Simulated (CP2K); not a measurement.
**Energy of AlN along an even scaling of the cell**

System: AlN (2 atoms in the cell).
Method: Kohn-Sham DFT of a periodic cell, PBE, GTH-PBE with SR-DZVP basis, no spin polarisation (CP2K 2026.2).

The 6 runs differ only in the geometry, by an even scaling of the cell at fixed fractional positions. The structure derives from a Materials Project entry.

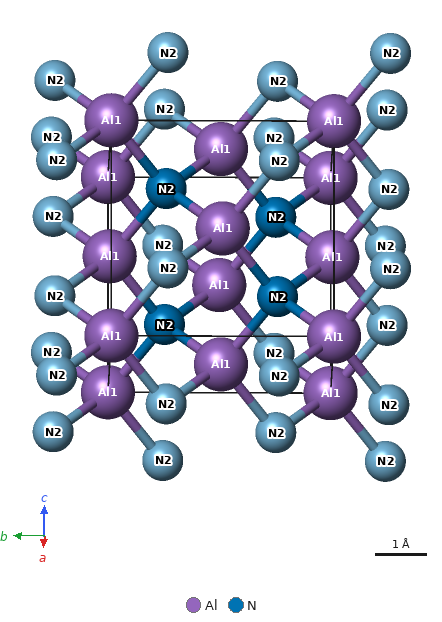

Figure 1. The structure of run 4 (ball-and-stick view of the cell 4 times as large as that of the calculation, set on its symmetry axes, seen at an oblique angle; neighbours outside the cell are drawn fainter; atoms are numbered from 1 in the order of the input).

### Input of run 4
```
&GLOBAL
  PROJECT aln_eos
  RUN_TYPE ENERGY_FORCE
  PRINT_LEVEL LOW
&END GLOBAL
&FORCE_EVAL
  METHOD QS
  STRESS_TENSOR ANALYTICAL
  &DFT
    BASIS_SET_FILE_NAME BASIS_MOLOPT
    POTENTIAL_FILE_NAME GTH_POTENTIALS
    WFN_RESTART_FILE_NAME previous-RESTART.kp
    &MGRID
      CUTOFF 450
      REL_CUTOFF 60
      NGRIDS 4
    &END MGRID
    &QS
      METHOD GPW
      EPS_DEFAULT 1.0E-9
    &END QS
    &KPOINTS
      SCHEME MONKHORST-PACK 10 10 10
      GAMMA_CENTERED T
      SYMMETRY T
      SYMMETRY_BACKEND SPGLIB
    &END KPOINTS
    &SCF
      SCF_GUESS RESTART
      EPS_SCF 1.0E-6
      MAX_SCF 100
      ADDED_MOS 10
      CHOLESKY OFF
      EPS_EIGVAL 1.0E-7
      &DIAGONALIZATION ON
        ALGORITHM STANDARD
      &END DIAGONALIZATION
      &MIXING ON
        METHOD BROYDEN_MIXING
        ALPHA 0.4
        BETA 1.5
        NBUFFER 8
      &END MIXING
      &SMEAR ON
        METHOD FERMI_DIRAC
        ELECTRONIC_TEMPERATURE 116.05
      &END SMEAR
    &END SCF
    &XC
      &XC_FUNCTIONAL PBE
      &END XC_FUNCTIONAL
    &END XC
    &PRINT
      &KPOINTS ON
      &END KPOINTS
      &MULLIKEN ON
      &END MULLIKEN
      &MO ON
        ENERGIES T
        OCCUPATION_NUMBERS T
        &EACH
          QS_SCF 0
        &END EACH
        ADD_LAST NUMERIC
      &END MO
    &END PRINT
  &END DFT
  &SUBSYS
    &CELL
      A 3.1090884335 0.0000000000 0.0000000000
      B 1.5545442168 2.6925495660 0.0000000000
      C 1.5545442168 0.8975165220 2.5385600758
      PERIODIC XYZ
    &END CELL
    &COORD
      SCALED
      Al  0.0000000000 0.0000000000 0.0000000000
      N   0.2500000000 0.2500000000 0.2500000000
    &END COORD
    &KIND Al
      BASIS_SET DZVP-MOLOPT-SR-GTH-q3
      POTENTIAL GTH-PBE-q3
    &END KIND
    &KIND N
      BASIS_SET DZVP-MOLOPT-SR-GTH-q5
      POTENTIAL GTH-PBE-q5
    &END KIND
    &PRINT
      &ATOMIC_COORDINATES ON
      &END ATOMIC_COORDINATES
      &CELL ON
      &END CELL
    &END PRINT
  &END SUBSYS
  &PRINT
    &FORCES ON
    &END FORCES
    &STRESS_TENSOR ON
    &END STRESS_TENSOR
  &END PRINT
&END FORCE_EVAL
```

Command:
```bash
OMP_NUM_THREADS=2 cp2k.psmp -i aln_eos.inp -o aln_eos.out
```

Run 5 differs from it as follows:
```diff
-      A 3.1090884335 0.0000000000 0.0000000000
-      B 1.5545442168 2.6925495660 0.0000000000
-      C 1.5545442168 0.8975165220 2.5385600758
+      A 3.1292778851 0.0000000000 0.0000000000
+      B 1.5646389426 2.7100341441 0.0000000000
+      C 1.5646389426 0.9033447147 2.5550446940
```

### Results, with one run withheld

```tsv
run	volume per atom (Å³)	free energy per atom, from the lowest run given (meV)	pressure (GPa)	gap on the mesh (eV)
1	9.792	46.05	18.50	3.35
2	10.001	25.43	13.29	3.34
3	10.209	11.26	8.56	3.33
4	10.626	0.00	0.36	3.31
5	10.834	?	?	?
6	11.042	8.25	−6.43	3.29
```

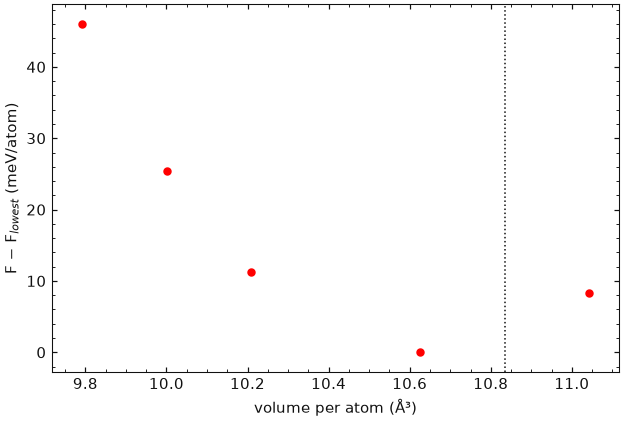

Figure 2. Free energy per atom of the runs given; the dotted line marks run 5.

Estimate the energy of run 5 from the others.

A cubic polynomial in V^(−2/3) (the Birch–Murnaghan form), fitted to the 5 runs given, misses them by at most 0.02 meV per atom. With x = V^(−2/3) − 0.21099 Å⁻², it reads F = 6.2211 + 2871 x + 3.2849e+05 x² − 3.0269e+05 x³ (meV per atom). At run 5 it gives 1.90 meV per atom, and the run itself gives 1.87. The slope of the fit gives a pressure −dF/dV of −3.23 GPa there, and the run prints −3.19 GPa. The fit has its minimum at 10.645 Å³ per atom, where V d²F/dV² gives 190 GPa: the bulk modulus at this level, since symmetry fixes the shape and the positions. The gap on the mesh goes, without turning, from 3.35 eV in run 1 to 3.29 eV in run 6; run 5 has 3.30 eV. These are gaps of this functional on this mesh, which can miss the band edges; they aren't the measured gap.

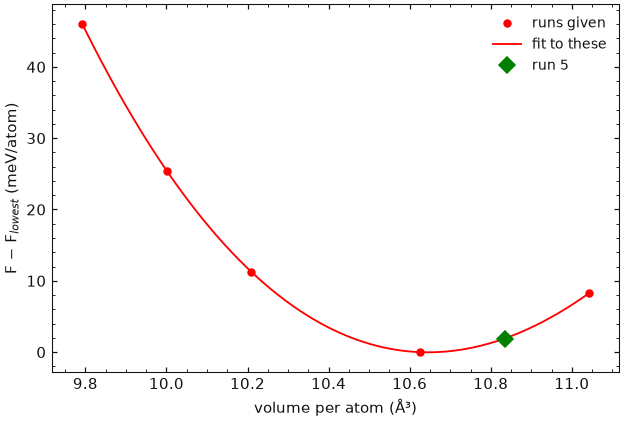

Figure 3. The fit and the withheld run.

### Some lines of the output (run 5)
```
[...]
 MO| Band gap:            0.273287 a.u.          7.436525 eV
 MO| Band gap:            0.286242 a.u.          7.789035 eV
 MO| Band gap:            0.269676 a.u.          7.338258 eV
 MO| Band gap:            0.230308 a.u.          6.267002 eV
 MO| Band gap:            0.201289 a.u.          5.477352 eV
 MO| Band gap:            0.201811 a.u.          5.491547 eV
 MO| Band gap:            0.224279 a.u.          6.102936 eV
 MO| Band gap:            0.255417 a.u.          6.950252 eV
 MO| Band gap:            0.293467 a.u.          7.985635 eV
 MO| Band gap:            0.294522 a.u.          8.014346 eV
 MO| Band gap:            0.274193 a.u.          7.461184 eV
 MO| Band gap:            0.277012 a.u.          7.537885 eV
 MO| Band gap:            0.256662 a.u.          6.984115 eV
 MO| Band gap:            0.235740 a.u.          6.414800 eV
```

Timing: 6 timed runs behind this (PBE single point; inputs of 2 atoms) needed 24 to 32 s of wall time each (median 28 s), on 2 threads of Arm Neoverse N1. The hosts were shared, so the times are rough.
